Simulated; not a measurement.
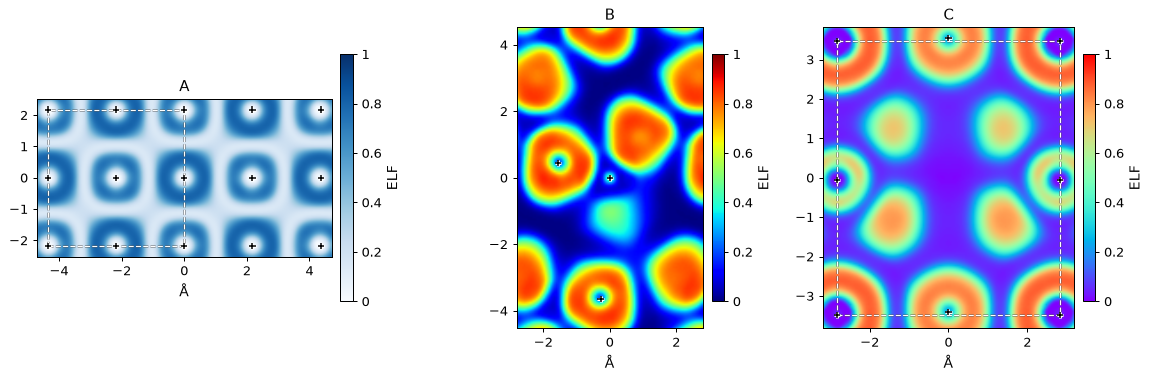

The electron localisation function of 3 systems, each on a plane through atoms (crosses mark nuclei in the plane).

Method: DFT, PBE, plane-wave PAW, default files, scalar-relativistic, frozen cores.

System 1: BaTiO3, the (101) plane of the conventional cell. Space group Amm2; computed pressure about 4 GPa in this cell; computed without spin polarisation.

System 2: SiO2, the (101̄) plane of the conventional cell. Space group P4₁2₁2; computed pressure about 2 GPa in this cell.

```
Si O
1.0
     4.90280    0.00000    0.00000
     0.00000    4.90280    0.00000
     0.00000    0.00000    6.77820
Si O
4 8
Direct
  0.31261 0.31261 0.00000
  0.18739 0.81261 0.25000
  0.68739 0.68739 0.50000
  0.81261 0.18739 0.75000
  0.23338 0.13096 0.19238
  0.36904 0.73338 0.44238
  0.76662 0.86904 0.69238
  0.63096 0.26662 0.94238
  0.73338 0.36904 0.55762
  0.86904 0.76662 0.30762
  0.26662 0.63096 0.05762
  0.13096 0.23338 0.80762
```

System 3: TaN, the (100) plane of the conventional cell. Space group Fm-3m; computed pressure about 15 GPa in this cell; the program warned that a starting moment wasn't kept; spin-polarised, but the moments vanished.

> Which map belongs to which system?

Panel A is system 3, TaN: the plane holds Ta and N. Ta–N (2.18 Å): the ELF peaks at about 0.80 in the valence shell of N, 0.7 Å from its nucleus, and is about 0.15 at the midpoint (no shared electron pair shows on this line). Panel B is system 2, SiO2: the plane holds Si and O. Si–O (1.62 Å): the ELF peaks at about 0.85 between the atoms, as expected for a shared but strongly polarised pair. Panel C is system 1, BaTiO3: the plane holds Ba, Ti and O.

Run times: 3 timed runs behind this (inputs of 2 to 12 atoms) took 4 to 32 s of wall time each, on one thread of Intel Xeon Platinum 8488C (Sapphire Rapids). Launch command: `dft run input.yaml --threads 1 --pin off --max-ram 3072MiB --backend cpu --events-out ev --progress --plain --runs-dir out`. The hosts were shared with other jobs. The program was a development build.
